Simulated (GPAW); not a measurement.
# GaAs (P6_3mc) in GPAW: convergence with basis set

Aim: find how far basis set must go before the results for GaAs settle, at PBE. This setting moves, with any that are tied to it; all else stays.

Everything below comes from runs of GPAW 26.7.0. Logs are shortened: lines on timing, memory, paths and dates and some standing lists are left out, and cuts for length are marked. The log counts tension as positive stress, the text compression.

### Step 1. The crystal as given

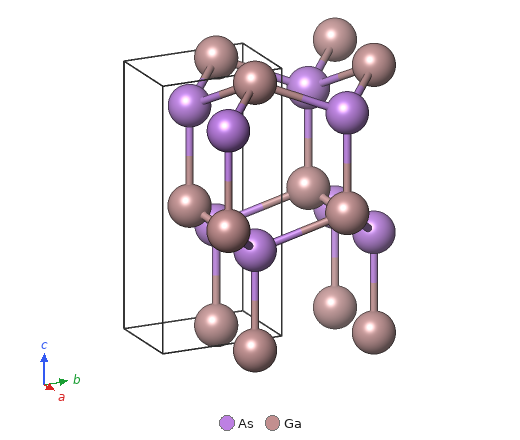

The structure, seen slightly off an axis (arsenic purple, gallium pink).

Measurements of this composition are mostly on another form, of space group No. 216.

### Step 2. With basis set lcao:sz(dzp)

Contents of run.py:

```python
from ase.dft.bandgap import bandgap
from ase.io import read, write
from gpaw import GPAW

atoms = read('GaAs.xyz')

calc = GPAW(mode='lcao',
            h=0.16,
            basis='sz(dzp)',
            xc='PBE',
            kpts={'size': (6, 6, 3), 'gamma': True},
            occupations={'name': 'fermi-dirac', 'width': 0.05},
            convergence={'density': 1e-05, 'energy': 1e-05},
            maxiter=100,
            txt='gpaw.txt')
atoms.calc = calc
energy = atoms.get_potential_energy()
forces = atoms.get_forces()
calc.write('gs.gpw')
write('result.traj', atoms)
print(f'Energy: {energy:.6f} eV')
print('Forces (eV/A):')
print(forces.round(4))
print('Fermi level:', round(calc.get_fermi_level(), 4), 'eV')
print(f'Gap: {bandgap(calc)[0]:.4f} eV, direct: {bandgap(calc, direct=True)[0]:.4f} eV')
```

Contents of GaAs.xyz:

```xyz
4
Lattice="3.9935904432 0.0000000000 0.0000000000 -1.9967952216 3.4585507761 0.0000000000 0.0000000000 0.0000000000 6.5861091900" Properties=species:S:1:pos:R:3 pbc="T T T"
As     1.9967952218      1.1528502586      5.7563641512
As    -0.0000000002      2.3057005175      2.4633095562
Ga     1.9967952218      1.1528502586      3.2929498759
Ga    -0.0000000002      2.3057005175      6.5860044709
```

Potentials or basis: GPAW PAW data sets (gpaw-data 1.2.1), lcao:sz(dzp).

On the command line:

```sh
> OMP_NUM_THREADS=1 python run.py
```

gpaw.txt:

```text
__  _  _
 | _ |_)|_||  |
 |__||  | ||/\| - 26.7.0

Input parameters:
  mode=LCAO(),
  basis={'default': 'sz(dzp)'},
  convergence={'density': 1e-05, 'energy': 1e-05},
  h=0.16,
  kpts=MonkhorstPack(size=(6, 6, 3), gamma=True),
  maxiter=100,
  occupations=Occupations(name='fermi-dirac', width=0.05),
  xc=XC(name='PBE')

        Ga
            As

            Ga
        As

Atoms  # Å, Bohr magnetons
|   | symbol |         x |        y |        z |    initial magnetic moments |
|---|--------|-----------|----------|----------|-----------------------------|
| 0 |     As |  1.996795 | 1.152850 | 5.756364 | ( 0.0000,  0.0000,  0.0000) |
| 1 |     As | -0.000000 | 2.305701 | 2.463310 | ( 0.0000,  0.0000,  0.0000) |
| 2 |     Ga |  1.996795 | 1.152850 | 3.292950 | ( 0.0000,  0.0000,  0.0000) |
| 3 |     Ga | -0.000000 | 2.305701 | 6.586004 | ( 0.0000,  0.0000,  0.0000) |

Unit cell  # Å
| periodic |         x |        y |        z |  lengths |     angles |
|----------|-----------|----------|----------|----------|------------|
|      yes |  3.993590 | 0.000000 | 0.000000 | 3.993590 |  90.000000 |
|      yes | -1.996795 | 3.458551 | 0.000000 | 3.993590 |  90.000000 |
|      yes |  0.000000 | 0.000000 | 6.586109 | 6.586109 | 120.000000 |

Number of symmetries: 6
Symmetry operations  # r_c * U_cc + t_c -> r_c
|   | kind |            matrix            |
|---|------|------------------------------|
| 0 |  σ   |  1, 1, 0,  0,-1, 0,  0, 0, 1 |
| 1 |  E   |  1, 0, 0,  0, 1, 0,  0, 0, 1 |
| 2 |  C3  |  0, 1, 0, -1,-1, 0,  0, 0, 1 |
| 3 |  σ   |  0,-1, 0, -1, 0, 0,  0, 0, 1 |
| 4 |  σ   | -1, 0, 0,  1, 1, 0,  0, 0, 1 |
| 5 |  C3  | -1,-1, 0,  1, 0, 0,  0, 0, 1 |

BZ-sampling:
  Number of BZ points: 108
  Number of IBZ points: 17

  Monkhorst-Pack size: [6, 6, 3]
  Monkhorst-Pack shift: [0.08333333333333333, 0.08333333333333333, 0.0]

K-points  # in reciprocal-cell coordinates
|     |                                coordinates |     weight |
|-----|--------------------------------------------|------------|
|   0 | (  0.00000000,   0.00000000,   0.00000000) | 0.00925926 |
|   1 | (  0.00000000,   0.00000000,   0.33333333) | 0.01851852 |
|   2 | (  0.16666667,   0.00000000,  -0.33333333) | 0.05555556 |
|   3 | (  0.16666667,   0.00000000,   0.00000000) | 0.05555556 |
|   4 | (  0.16666667,   0.00000000,   0.33333333) | 0.05555556 |
|   5 | (  0.33333333,  -0.16666667,   0.00000000) | 0.05555556 |
|   6 | (  0.33333333,  -0.16666667,   0.33333333) | 0.11111111 |
|   7 | (  0.33333333,   0.00000000,  -0.33333333) | 0.05555556 |
|   8 | (  0.33333333,   0.00000000,   0.00000000) | 0.05555556 |
|   9 | (  0.33333333,   0.00000000,   0.33333333) | 0.05555556 |
| ... |                                            |            |
|  16 | (  0.50000000,   0.50000000,   0.33333333) | 0.05555556 |

basis functions: 16
Spin-components: 1 (collinear spins)
Bands:           14
Projectors:      20
Spin-degeneracy: 2
Datatype:        <class 'complex'>

Parallelization:
  kpt:    1
  domain: 1
  band:   1

Density:
  Valence electrons: 16.0
  Components: 1
  Grid points: [20 20 40]
  Charge: 0.0  # |e|

Potential:
  Grid points: [20 20 40]

species:
  As:
    name:    Arsenic
    Z:       33.0
    valence: 5
    core:    28
    charge:  0.0  # [|e|]
    compensation charges:
[... 153 lines left out ...]
  Components: 1
  Grid points: [20 20 40]
  Charge: 0.0  # |e|

Potential:
  Grid points: [20 20 40]

species:
  As:
    name:    Arsenic
    Z:       33.0
    valence: 5
    core:    28
    charge:  0.0  # [|e|]
    compensation charges:
      type: gauss
      rc: 0.33  # [Å]
      lmax: 2
    cutoffs:
      filter: 1.87  # [Å]
      core: 2.96  # [Å]
    projectors
    | kind |    occ | energy [eV] | rcut [Å] |
    |------|--------|-------------|----------|
    |   4s |  2.000 |     -14.487 |    1.058 |
    |   4p |  3.000 |      -5.196 |    1.058 |
    |    s |        |      12.725 |    1.058 |
    |    p |        |      22.016 |    1.058 |
    |    d |        |       0.000 |    1.058 |

    LCAO basis set for As:
      Name: sz(dzp)
      File: <dir>
      Number of radial functions: 2
      Number of spherical harmonics: 4
        l=0, rc=6.1250 Bohr: 4s-sz confined orbital
        l=1, rc=7.9531 Bohr: 4p-sz confined orbital
      Number of RI-basis functions 0

  Ga:
    name:    Gallium
    Z:       31.0
    valence: 3
    core:    28
    charge:  0.0  # [|e|]
    compensation charges:
      type: gauss
      rc: 0.37  # [Å]
      lmax: 2
    cutoffs:
      filter: 2.06  # [Å]
      core: 4.17  # [Å]
    projectors
    | kind |    occ | energy [eV] | rcut [Å] |
    |------|--------|-------------|----------|
    |   4s |  2.000 |      -8.945 |    1.164 |
    |   4p |  1.000 |      -2.580 |    1.164 |
    |    s |        |      18.266 |    1.164 |
    |    p |        |      24.631 |    1.164 |
    |    d |        |       0.000 |    1.164 |

    LCAO basis set for Ga:
      Name: sz(dzp)
      File: <dir>
      Number of radial functions: 2
      Number of spherical harmonics: 4
        l=0, rc=7.2656 Bohr: 4s-sz confined orbital
        l=1, rc=10.3438 Bohr: 4p-sz confined orbital
      Number of RI-basis functions 0

Reference energy: -228775.290258  # eV

eigensolver:
  <gpaw.new.lcao.eigensolver.LCAOEigensolver object at 0xed1c80c71670>
density mixing:
  MSR1-Mixer
  Pratt-step length: 0.05
  Maximum mixing coefficient: 0.75
  Old densities: 10
  SVD Regularization: 0.005
  Good broyden scale: 1.0
  Trust region scale: 1.0
  Backstep threshold: 4.0
  History deletion threshold: 6.0
  Fourier metric: weight=20.0, sigma=0.015

occupation numbers:
  Fermi-Dirac:
    width: 0.0500  # eV

FastPoissonSolver using
    Stencil: 8*3+1=25 point O(h^6) finite-difference Laplacian
    FFT axes: [np.int64(0), np.int64(1), np.int64(2)]
    FST axes: []

xc functional:
  name: PBE with 2 nearest neighbor stencil
interpolation: tri-quintic # 5. degree polynomial

convergence criteria:
- Maximum integral of absolute [dens]ity change: 1e-05 electrons / valence electron
- Maximum [total energy] change in last 3 cyles: 1e-05 eV / valence electron
- Maximum integral of absolute [eigenst]ate change: 4e-08 eV^2 / valence electron
maximum number of iterations: 100

SCF iterations
|iter     | |      energy | eigst |  dens |
|---------|-|-------------|-------|-------|
|iter:   1| |  -15.111712 |      c|       |
|iter:   2| |  -15.091824 |      c| -1.03 |
|iter:   3| |  -14.985189 |      c| -1.06 |
|iter:   4| |  -14.982189 |      c| -1.65 |
|iter:   5| |  -14.982105 |      c| -2.33 |
|iter:   6| |  -14.982103c|      c| -3.53 |
|iter:   7| |  -14.982103c|      c| -4.11 |
|iter:   8| |  -14.982103c|      c| -5.84c|

Converged in 8 steps
Energy contributions relative to reference atoms: (reference = -228775.290258)

Energy contributions:
  Kinetic:          31.440120
  Coulomb:         -27.087005
  Zero:              0.108423
  External:          0.000000
  Xc:              -19.443553
  Entropy:          -0.000177
  Spinorbit:         0.000000
  ----------------------------
  Free energy:     -14.982192
  Extrapolated:    -14.982103

dipole moment: (-0.000000, 0.000000, 20.966679)  # |e|*Ang

Fermi level: 4.971
Eigenvalues  # (at kpt = [0.000, 0.000, 0.000])
| band index |      eig [eV] | occ [0-2] |
|------------|---------------|-----------|
|          0 |        -8.089 |     2.000 |
|          1 |        -6.467 |     2.000 |
|          2 |        -1.864 |     2.000 |
|          3 |         3.496 |     2.000 |
|          4 |         3.496 |     2.000 |
|          5 |         4.567 |     1.999 |
|          6 |         4.734 |     1.983 |
|          7 |         4.734 |     1.983 |
|          8 |         5.172 |     0.035 |
|          9 |         5.762 |     0.000 |
|         10 |         8.836 |     0.000 |
|         11 |         8.836 |     0.000 |
|         12 |         9.161 |     0.000 |
|         13 |        11.321 |     0.000 |

Gap: 0.438 eV
Transition (v -> c):
  (s=0, k=0, n=7, [0.00, 0.00, 0.00]) -> (s=0, k=0, n=8, [0.00, 0.00, 0.00])
No difference between direct/indirect transitions

Forces  # eV/Ang
|        x |        y |        z |
|----------|----------|----------|
|  0.00000 |  0.00000 | -0.05517 |  # As   0
|  0.00000 |  0.00000 | -0.05517 |  # As   1
| -0.00000 |  0.00000 |  0.05316 |  # Ga   2
|  0.00000 | -0.00000 |  0.05316 |  # Ga   3

# Writing to gs.gpw (mode='')
```

Wall time 19 s (1 thread of Arm Neoverse V2, shared host); peak memory 0.21 GiB.

Results:

* Free energy: -14.9822 eV
* Largest force: 0.055 eV/Å
* Band gap on the k mesh: 0.44 eV, direct

### Step 3. With basis set lcao:szp(dzp)

run.py: that of step 2 with these lines changed.

```diff
@@ -8,3 +8,3 @@
             h=0.16,
-            basis='sz(dzp)',
+            basis='szp(dzp)',
             xc='PBE',
```

GaAs.xyz is that of step 2.

Potentials or basis: GPAW PAW data sets (gpaw-data 1.2.1), lcao:szp(dzp).

On the command line:

```sh
> OMP_NUM_THREADS=1 python run.py
```

Wall time 71 s (1 thread of Arm Neoverse V2, shared host); peak memory 0.24 GiB.

Results:

```yaml
Free_energy: -15.3273 eV
Largest_force: 0.045 eV/Å
Band_gap_on_the_k_mesh: 0.48 eV, direct
```

### Step 4. With basis set lcao:dz(dzp)

run.py: that of step 3 with these lines changed.

```diff
@@ -8,3 +8,3 @@
             h=0.16,
-            basis='szp(dzp)',
+            basis='dz(dzp)',
             xc='PBE',
```

GaAs.xyz is that of step 3.

Potentials or basis: GPAW PAW data sets (gpaw-data 1.2.1), lcao:dz(dzp).

On the command line:

```sh
> OMP_NUM_THREADS=1 python run.py
```

Wall time 26 s (1 thread of Arm Neoverse V2, shared host); peak memory 0.21 GiB.

What came out:

| Property | Result |
| --- | --- |
| Free energy | -15.6730 eV |
| Largest force | 0.054 eV/Å |
| Band gap on the k mesh | 0.48 eV, direct |

### Step 5. With basis set lcao:dzp

run.py: that of step 4 with these lines changed.

```diff
@@ -8,3 +8,3 @@
             h=0.16,
-            basis='dz(dzp)',
+            basis='dzp',
             xc='PBE',
```

GaAs.xyz is that of step 4.

Potentials or basis: GPAW PAW data sets (gpaw-data 1.2.1), lcao:dzp.

On the command line:

```sh
> OMP_NUM_THREADS=1 python run.py
```

Run time: 85 s. Hardware: 1 thread of Arm Neoverse V2, shared host; peak memory 0.24 GiB.

The run converged. Its results:

| Quantity | Value |
| --- | --- |
| Free energy | -15.9370 eV |
| Largest force | 0.035 eV/Å |
| Band gap on the k mesh | 0.51 eV, direct |

### Step 6. With basis set fd

run.py: that of step 5 with these lines changed.

```diff
@@ -6,5 +6,4 @@
 
-calc = GPAW(mode='lcao',
+calc = GPAW(mode='fd',
             h=0.16,
-            basis='dzp',
             xc='PBE',
@@ -12,2 +11,3 @@
             occupations={'name': 'fermi-dirac', 'width': 0.05},
+            nbands=18,
             convergence={'density': 1e-05, 'energy': 1e-05},
```

GaAs.xyz is that of step 5.

Potentials or basis: GPAW PAW data sets (gpaw-data 1.2.1), fd.

On the command line:

```sh
> OMP_NUM_THREADS=1 python run.py
```

Wall time 45 s (1 thread of Arm Neoverse V2, shared host); peak memory 0.3 GiB.

The run converged. Its results:

```
Free energy            : -16.3927 eV
Largest force          : 0.029 eV/Å
Band gap on the k mesh : 0.54 eV, direct
```

### Step 7. With basis set pw

run.py: that of step 6 with these lines changed.

```diff
@@ -2,3 +2,4 @@
 from ase.io import read, write
-from gpaw import GPAW
+from ase.units import GPa
+from gpaw import GPAW, PW
 
@@ -6,4 +7,3 @@
 
-calc = GPAW(mode='fd',
-            h=0.16,
+calc = GPAW(mode=PW(600),
             xc='PBE',
@@ -18,2 +18,3 @@
 forces = atoms.get_forces()
+stress = atoms.get_stress()
 calc.write('gs.gpw')
@@ -23,2 +24,3 @@
 print(forces.round(4))
+print('Stress (GPa):', (stress / GPa).round(3))
 print('Fermi level:', round(calc.get_fermi_level(), 4), 'eV')
```

GaAs.xyz is that of step 6.

Potentials or basis: GPAW PAW data sets (gpaw-data 1.2.1), pw.

On the command line:

```sh
> OMP_NUM_THREADS=1 python run.py
```

Run time: 15 s. Hardware: 1 thread of Arm Neoverse V2, shared host; peak memory 0.18 GiB.

It converged, with:

| Quantity | Value |
| --- | --- |
| Free energy | -16.4033 eV |
| Pressure | 3.8 GPa |
| Largest force | 0.024 eV/Å |
| Band gap on the k mesh | 0.53 eV, direct |

### Step 8. Result

| basis set | energy less the tightest run, at zero smearing (meV/atom) | largest force (eV/Å) | gap on the mesh (eV) | SCF cycles | CPU time (s) | peak memory (GiB) |
| --- | --- | --- | --- | --- | --- | --- |
| lcao:sz(dzp) | 355.29 | 0.055 | 0.438 | 8 | 19 | 0.21 |
| lcao:szp(dzp) | 269.02 | 0.045 | 0.483 | 8 | 71 | 0.24 |
| lcao:dz(dzp) | 182.58 | 0.054 | 0.481 | 8 | 26 | 0.21 |
| lcao:dzp | 116.58 | 0.035 | 0.512 | 8 | 85 | 0.24 |
| fd | 2.65 | 0.029 | 0.535 | 11 | 45 | 0.3 |
| pw | 0.00 | 0.024 | 0.534 | 10 | 15 | 0.18 |

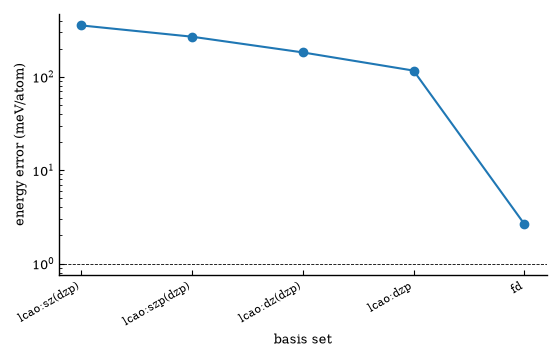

Size of the energy error against the tightest run, which is left out; errors under 0.01 meV/atom are drawn at 0.01, and the dashed line marks 1 meV/atom.

Against the tightest run, the largest force stays within 0.005 eV/Å from fd on; the gap on the mesh stays within 0.01 eV from fd on. Not settled before the last step: the energy (to 1 meV/atom). The tightest run that finished is the yardstick and may itself not be fully converged.
